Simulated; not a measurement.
## Run report: Ca$_{7}$PbF$_{16}$ (charge +1), geometry relaxation (part 1 of 3)

System: Ca$_{7}$PbF$_{16}$ (defect cell, 24 atoms in the cell, total charge +1).
Method: DFT PBE, scalar-relativistic, plane waves, PAW, spin-polarised.

The structure derives from a Materials Project entry. It belongs to a series of runs on one base structure; here: Pb on a Ca site (a), charge +1, atoms relaxed at the host's cell. Figures and captions count atoms from 1; the log counts them from 0 in places.

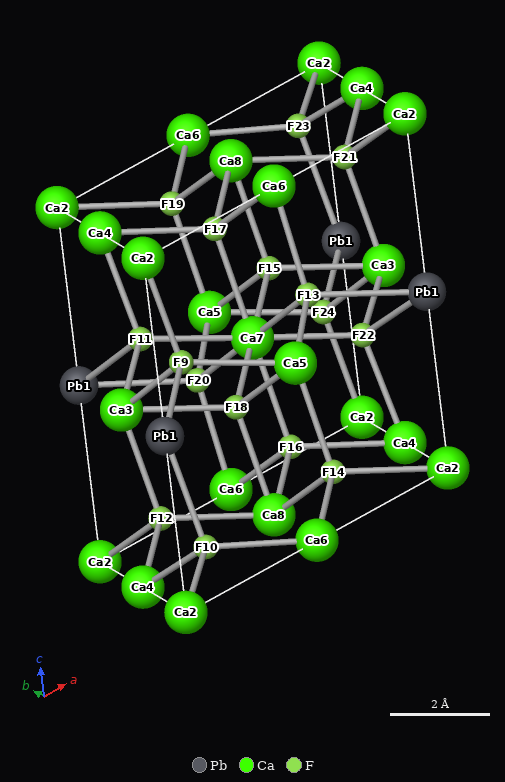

The structure as given in the input (ball-and-stick view of the cell of the calculation, seen slightly off an axis; atoms are numbered from 1 in the order of the input). An atom can appear more than once, as a periodic image.

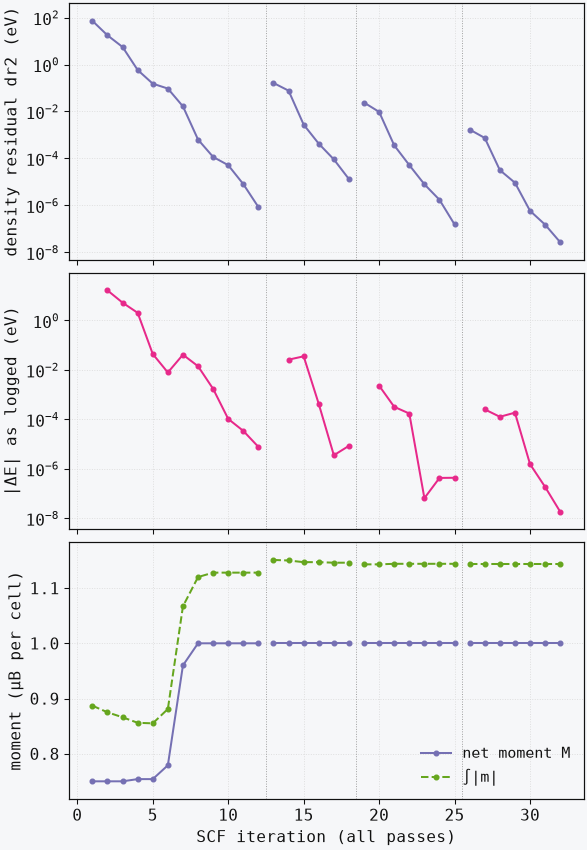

Convergence of the self-consistent field: density residual dr2, size of the energy change and magnetic moment against the SCF iteration. The dotted lines part the SCF passes of the relaxation: geometry steps, rejected trials and re-solves on a re-selected basis. The passes take 12, 6, 7 and 7 iterations. The net moment goes from 0.8 to 1.0 μB per cell.

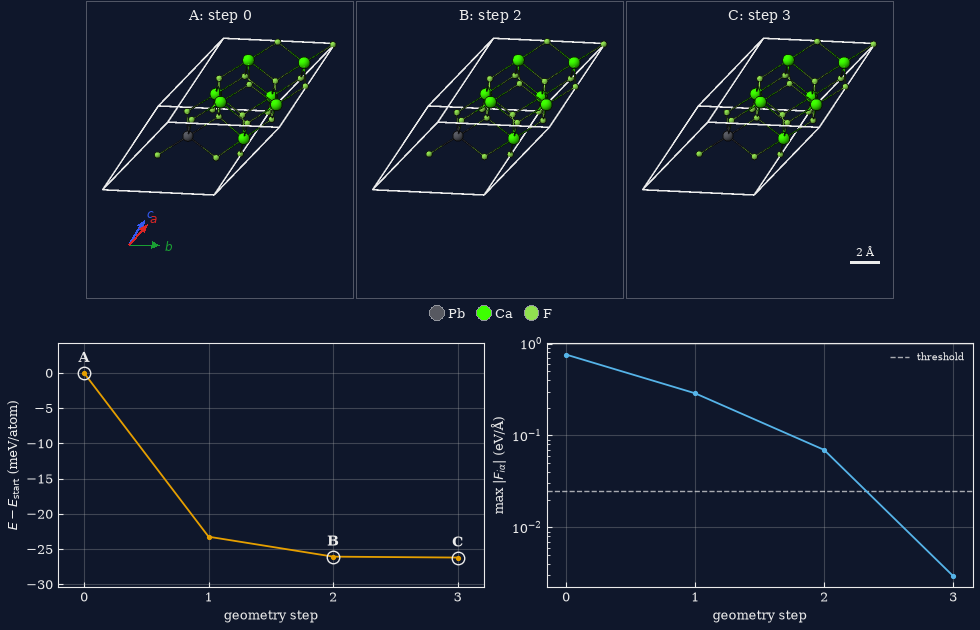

Frames of the relaxation (ball-and-stick view of the cell of the calculation (origin shifted), seen at an oblique angle) above the curves, on which the letters mark them (the first geometry is step 0 here and step 1 in the log).

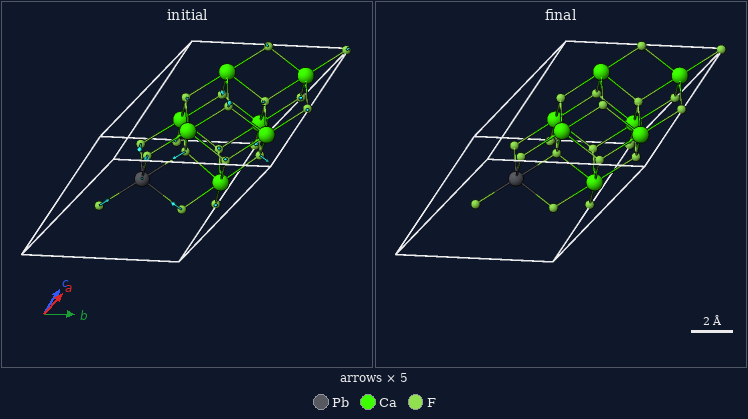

Before (left) and after (right) the relaxation, at one scale (ball-and-stick view of the cell of the calculation (origin shifted), seen at an oblique angle). The teal arrows give the displacements, magnified 5 times. The largest moves, 0.16 Å, are those of F9 and F23. By element the largest moves are F 0.16 Å, Pb 0.02 Å, Ca 0.01 Å. The cell doesn't change. Distances before and after: Pb1–F23 2.546 → 2.365 Å, Pb1–F9 2.537 → 2.364 Å, Pb1–F22 2.509 → 2.365 Å, Pb1–F11 2.497 → 2.364 Å. Among the angles that change: Ca2–F23–Ca6 113.9° → 109.0°, Pb1–F22–Ca4 105.1° → 110.0°, Ca3–F22–Ca7 113.4° → 109.0°. The energy falls by 26.2 meV per atom in 3 geometry steps. The largest force component goes from 0.76 to 0.003 eV/Å. (Atoms are counted from 1 in the order of the input.)

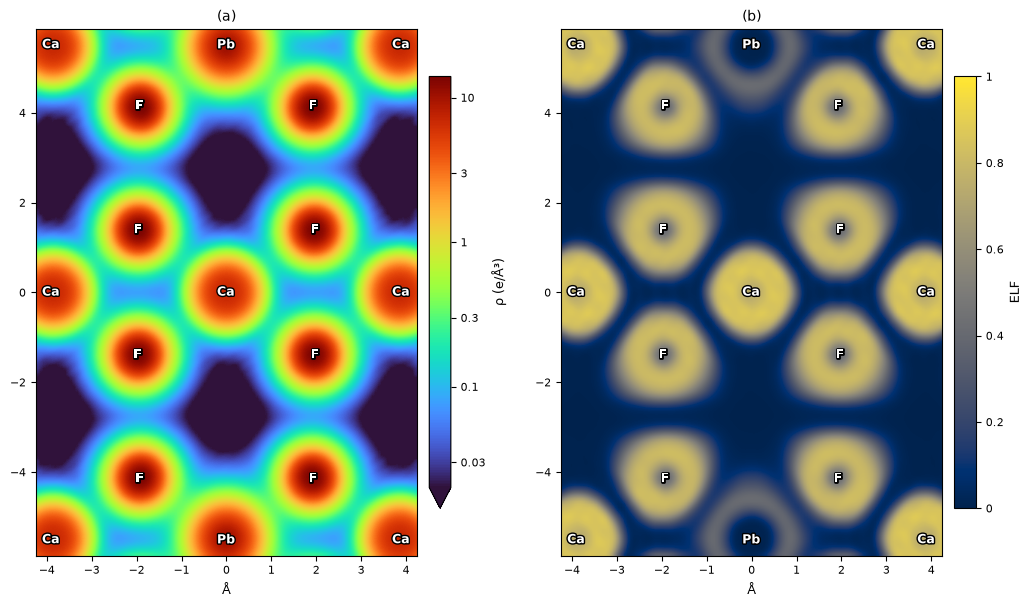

(a) valence pseudo-density; (b) electron localisation function on the (11̄0) plane of the calculation cell. Atoms in the plane: Pb, Ca and F. Pb–F (2.36 Å): ρ at the midpoint is about 0.38 e/Å³; the ELF is about 0.15 at the midpoint. Ca–F (2.38 Å): ρ at the midpoint is about 0.22 e/Å³; the ELF is about 0.05 at the midpoint, which marks ionic bonding with no shared pair. Away from the nuclei the density in this plane falls to 0.006 e/Å³ at its lowest. The strong features right at Ca lie inside the PAW spheres (semicore, d or f shells) and say nothing about bonding. The fields are those of the smooth PAW valence density.

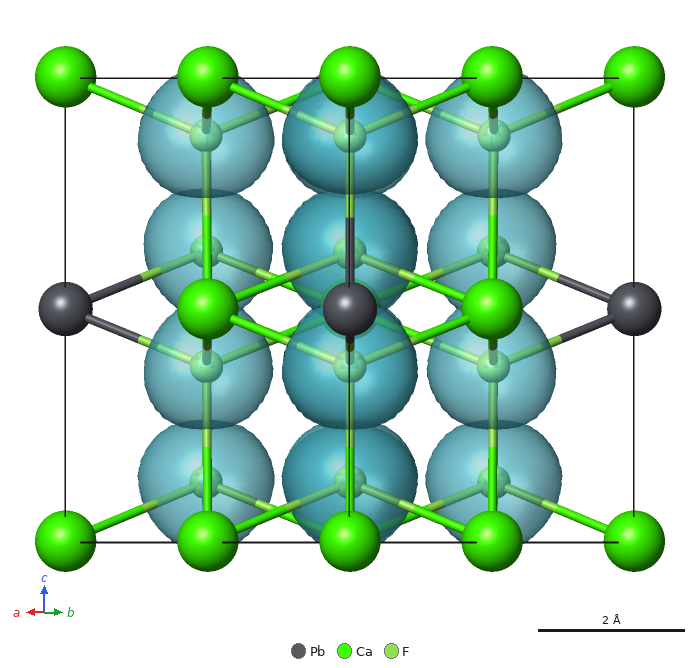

Isosurface of the ELF at 0.6 (cyan), seen along [110]. Core shells and regions of very low density are left out. Sticks mark near contacts. The outline is the calculation cell. Profiles from the grid: Pb–F (2.36 Å): the ELF is about 0.15 at the midpoint.

These pictures come from the run below.

## Input
```yaml
crystal:
  lattice:
    - [5.5117621006, -5.5117621006, 0.0]
    - [5.5117621006, 0.0, 5.5117621006]
    - [0.0, -5.5117621006, 5.5117621006]
  atoms:
    - { symbol: Pb, position: [0.0003024838, 0.0009419, 0.4990456749], spin: 0.111 }
    - { symbol: Ca, position: [-0.0010995579, 0.0003887722, 0.002133837] }
    - { symbol: Ca, position: [-0.0012072004, 0.5004130512, 0.5022419249] }
    - { symbol: Ca, position: [-0.0011681508, 0.5003697956, 0.0022055784] }
    - { symbol: Ca, position: [0.4988645981, 0.0003834111, 0.5021482189] }
    - { symbol: Ca, position: [0.4989458386, 0.000339558, 0.0021171843] }
    - { symbol: Ca, position: [0.4987739259, 0.5003797276, 0.5022245802] }
    - { symbol: Ca, position: [0.4987880553, 0.5003578445, 0.0022228358] }
    - { symbol: F, position: [0.1285578632, 0.133730575, 0.6365617119], spin: 0.111 }
    - { symbol: F, position: [0.1334090491, 0.1249004552, 0.1142098185], spin: 0.111 }
    - { symbol: F, position: [0.1273198125, 0.6087103827, 0.6346433636], spin: 0.111 }
    - { symbol: F, position: [0.1269891796, 0.6241188538, 0.125937716] }
    - { symbol: F, position: [0.6084945216, 0.129463663, 0.6316465238], spin: 0.111 }
    - { symbol: F, position: [0.622445824, 0.1286080428, 0.1265392638] }
    - { symbol: F, position: [0.6228003272, 0.6245387929, 0.6304673509] }
    - { symbol: F, position: [0.6228519532, 0.6242874658, 0.1260546126] }
    - { symbol: F, position: [0.3751181606, 0.3761781866, 0.8779151882] }
    - { symbol: F, position: [0.374526227, 0.3767930961, 0.3742696589] }
    - { symbol: F, position: [0.3745999979, 0.8724724797, 0.8783899829] }
    - { symbol: F, position: [0.3891088657, 0.8699845009, 0.3736220003], spin: 0.111 }
    - { symbol: F, position: [0.8709169899, 0.3760670639, 0.8784490043] }
    - { symbol: F, position: [0.8640286954, 0.3951349993, 0.3757994446], spin: 0.111 }
    - { symbol: F, position: [0.8612824997, 0.8741555898, 0.8989668289], spin: 0.111 }
    - { symbol: F, position: [0.8684527813, 0.869394895, 0.3712312506], spin: 0.111 }
  host:
    lattice:
      - [0.0, 2.7558810503, 2.7558810503]
      - [2.7558810503, 0.0, 2.7558810503]
      - [2.7558810503, 2.7558810503, 0.0]
    atoms:
      - { symbol: Ca, position: [0.0, 0.0, 0.0] }
      - { symbol: F, position: [0.75, 0.75, 0.75] }
      - { symbol: F, position: [0.25, 0.25, 0.25] }
total_charge: 1
basis:
  ecutwfc: 420
  xc_grid: 2
kpoints:
  mp_grid: { grid: [2, 2, 2], shift: [0.0, 0.0, 0.0] }
hamiltonian:
  xc: pbe
scf:
  occupations: { method: gaussian, width: 0.01 }
output:
  forces: true
  stress: false
  eigenvalues: true
  populations: true
  charged_corrections:
    defect_position: [0.0, 0.0, 0.5]
    epsilon: [[8.7475, 0.0, 0.0], [0.0, 8.7475, 0.0], [0.0, 0.0, 8.7475]]
  write_density: true
  write_potential: true
  elf: true
  volumetric_format: npy
magnetization:
  spin_polarized: true
relax:
  adjacent_minimum: "off"
  f_tol: 0.025
  max_steps: 45
```

Run as:
```bash
dft run input.yaml --threads 4 --pin off --max-ram 10240MiB --backend cpu --events-out ev --progress --plain --runs-dir out
```

## Log
```
Engine: dft, aarch64-unknown-linux-gnu
Pseudopotentials: kind: paw
Pseudopotential: Pb, paw, valence charge 14, recommended cutoff 420 eV (normal), Pb.paw
Pseudopotential: Ca, paw, valence charge 10, recommended cutoff 420 eV (normal), Ca.paw
Pseudopotential: F, paw, valence charge 7, recommended cutoff 420 eV (normal), F.paw
Functional definition: PBE
  parameter kappa = 0.804
  parameter beta = 0.06672455060314922
  exchange = pbe_x(kappa = kappa, mu = beta*pi^2/3)
  correlation = pbe_c(beta = beta)
Crystal: 24 atoms, lattice volume = 334.889 Å³
Basis set: ecut = 420 eV, 6567 PW (Γ), exchange–correlation on 108×108×108 points (8 copies of the dense FFT grid, shifted against one another)
Bands: 122, of which v1, the nominal top of the filled ones, is band 98 counted from 1 (97 counted from 0)
Symmetry: 1 space group operations
Space group: P1 (ITA 1), of the structure as read, at distance tolerance 6.9e-5 Å
Magnetic group: BNS 1.1 (UNI 1), of the structure as read, at distance tolerance 6.9e-5 Å
k-points: 8
Non-local potential: Pb, projectors of the file, l = 0: 2, l = 1: 2, l = 2: 2, l = 3: 2
Non-local potential: Ca, projectors of the file, l = 0: 3, l = 1: 2, l = 2: 2
Non-local potential: F, projectors of the file, l = 0: 2, l = 1: 2, l = 2: 1
PAW form: soft (Blöchl's): semilocal exchange-correlation on the pseudo side does not see the compensation charge
PAW one-centre angular grid: Pb, 590 points (default); XC on 64 Gauss nodes
PAW one-centre angular grid: Ca, 110 points (default); XC on 64 Gauss nodes
PAW one-centre angular grid: F, 110 points (default); XC on 64 Gauss nodes
Initial density: superposition of atomic densities (chi_scale 0.1, normalization cell, long waves kept (reshape's long-wave potential 0.04 eV rms))
Starting moments: Σ|m| = 0.999 μB on 9 of 24 sites
Initial wavefunctions: pseudopotential atomic-orbital guess
Functional: x = pbe(κ = 0.804, μ = 0.2195149727645171), c = pbe(β = 0.06672455060314922)
SCF iter   1: F=—  HF=-37631.116776 eV  |F-HF|=—  |Δ(HF+E_count)|=         —  Δρ=7.00e-2 (↑7.00e-2 ↓6.90e-2)  dr2=7.24e1  dr2_m=5.72e-2  M=0.750 μB ∫|m|=0.887 μB  β_m=0.30  ethr=3.10e-3  ⟨swp⟩=11.7  Hψ=11605  notcnv=0  defer=7
preconditioner: auto → Resta (q_TF=auto, 2.493 Å⁻¹)  ε∞=4.2  [insulator: Δε(μ)=0.104 eV  Ē_g=15.292 eV  σ=0.010 eV  W_gap=0.59  n_scr=88 (ndim 8)  ℏωp=27.3 eV  f_vac=0.000  D(μ)=22.66/eV (n_scr^D=258)  ε∞_Penn≈4.2]
spin=Collinear: Resta preconditioning applied to the charge; magnetization (m = ρ↑ − ρ↓) channel mixes plain (no charge-response kernel on spin).
SCF iter   2: F=—  HF=-37614.644692 eV  |F-HF|=—  |Δ(HF+E_count)|=    1.65e1  Δρ=2.80e-2 (↑2.73e-2 ↓2.80e-2)  dr2=1.75e1  dr2_m=3.76e-2  M=0.750 μB ∫|m|=0.875 μB  β_m=0.30  ethr=3.10e-3  ⟨swp⟩=4.7  Hψ=4179  notcnv=0  defer=279
SCF iter   3: F=—  HF=-37609.383317 eV  |F-HF|=—  |Δ(HF+E_count)|=    5.26e0  Δρ=1.56e-2 (↑1.43e-2 ↓1.56e-2)  dr2=5.57e0  dr2_m=2.02e-2  M=0.750 μB ∫|m|=0.866 μB  β_m=0.30  ethr=3.10e-3  ⟨swp⟩=5.7  Hψ=5913  notcnv=0  defer=279
SCF iter   4: F=—  HF=-37607.344561 eV  |F-HF|=—  |Δ(HF+E_count)|=    2.04e0  Δρ=8.38e-3 (↑8.38e-3 ↓8.38e-3)  dr2=5.84e-1  dr2_m=9.57e-3  M=0.754 μB ∫|m|=0.856 μB  β_m=0.30  ethr=2.85e-3  ⟨swp⟩=6.5  Hψ=5509  notcnv=0  defer=301
SCF iter   5: F=—  HF=-37607.300483 eV  |F-HF|=—  |Δ(HF+E_count)|=   4.41e-2  Δρ=3.56e-3 (↑3.56e-3 ↓3.51e-3)  dr2=1.53e-1  dr2_m=5.00e-3  M=0.754 μB ∫|m|=0.855 μB  β_m=0.30  ethr=2.99e-4  ⟨swp⟩=4.0  Hψ=3654  notcnv=0  defer=299
Mixer restart at iter 5: flushing history
spin-set hold released at iteration 5 (site moments contracting): the magnetisation degrees of freedom join the quasi-Newton model from the next iteration; the mixer history was flushed
SCF iter   6: F=—  HF=-37607.308359 eV  |F-HF|=—  |Δ(HF+E_count)|=   7.88e-3  Δρ=2.50e-3 (↑2.47e-3 ↓2.50e-3)  dr2=9.47e-2  dr2_m=3.11e-3  M=0.779 μB ∫|m|=0.881 μB  β_m=0.65  ethr=7.84e-5  ⟨swp⟩=2.7  Hψ=1765  notcnv=0  defer=299
SCF iter   7: F=—  HF=-37607.349638 eV  |F-HF|=—  |Δ(HF+E_count)|=   4.13e-2  Δρ=1.85e-3 (↑1.19e-3 ↓1.85e-3)  dr2=1.65e-2  dr2_m=3.56e-3  M=0.960 μB ∫|m|=1.067 μB  β_m=0.66  ethr=4.86e-5  ⟨swp⟩=4.5  Hψ=2685  notcnv=0  defer=299
SCF iter   8: F=—  HF=-37607.363721 eV  |F-HF|=—  |Δ(HF+E_count)|=   1.41e-2  Δρ=4.78e-4 (↑4.78e-4 ↓4.73e-4)  dr2=6.37e-4  dr2_m=5.42e-4  M=1.000 μB ∫|m|=1.120 μB  β_m=0.83  ethr=8.45e-6  ⟨swp⟩=5.5  Hψ=2989  notcnv=0  defer=299
SCF iter   9: F=—  HF=-37607.365433 eV  |F-HF|=—  |Δ(HF+E_count)|=   1.71e-3  Δρ=1.23e-4 (↑1.15e-4 ↓1.23e-4)  dr2=1.16e-4  dr2_m=5.14e-6  M=1.000 μB ∫|m|=1.128 μB  β_m=0.83  ethr=3.26e-7  ⟨swp⟩=3.4  Hψ=3571  notcnv=0  defer=299
SCF iter  10: F=—  HF=-37607.365536 eV  |F-HF|=—  |Δ(HF+E_count)|=   1.04e-4  Δρ=9.41e-5 (↑6.03e-5 ↓9.41e-5)  dr2=5.17e-5  dr2_m=1.86e-6  M=1.000 μB ∫|m|=1.128 μB  β_m=0.77  ethr=5.93e-8  ⟨swp⟩=2.0  Hψ=3182  notcnv=0  defer=299
SCF iter  11: F=—  HF=-37607.365570 eV  |F-HF|=—  |Δ(HF+E_count)|=   3.41e-5  Δρ=3.46e-5 (↑2.61e-5 ↓3.46e-5)  dr2=8.07e-6  dr2_m=1.25e-7  M=1.000 μB ∫|m|=1.128 μB  β_m=0.71  ethr=8.01e-9  ⟨swp⟩=19.4  Hψ=19042  notcnv=0
SCF iter  12: F=-37607.365579 eV  HF=-37607.365578 eV  |F-HF|=1.28e-6  |Δ(HF+E_count)|=   7.67e-6  Δρ=1.12e-5 (↑6.85e-6 ↓1.12e-5)  dr2=8.49e-7  dr2_m=3.58e-8  M=1.000 μB ∫|m|=1.128 μB  ethr=4.14e-9  ⟨swp⟩=11.9  Hψ=14086  notcnv=0
SCF 1 converged in 12 iterations: F = -37607.365579 eV  dr2 = 8.49e-7
  greatest PAW one-centre occupation: 0.995 electrons in one spin orbital (limit 2), on the Ca atom at site 5 (counted from 0), in its partial waves of l = 0
relax step   1: F+E_penalty+E_count = -37607.36557920 eV  Δ(F+E_penalty+E_count) = +0.000e0 eV  max|allowed force component| = 7.579e-1 eV/Å  Δτ_max = 0.0000 Å  (12 SCF iters, dr2 threshold 1.56e-5 eV, accepted)
Initial density: handed on by an earlier stage of this run
Starting moments: Σ|m| = 0.999 μB on 9 of 24 sites; this step starts from the density that it was given
Initial wavefunctions: those handed on with the density
iter 1 solved again at ethr=8.39e-5 eV; its pass at ethr=3.10e-3 eV (dr2=1.64e-1 eV) is discarded
```

The PBE relaxation behind this (24 atoms in its input) took 74 s on 4 threads of Arm Neoverse V1, with a peak memory of 1.4 GiB. The machine was shared, so the time is rough. The program was a development build.
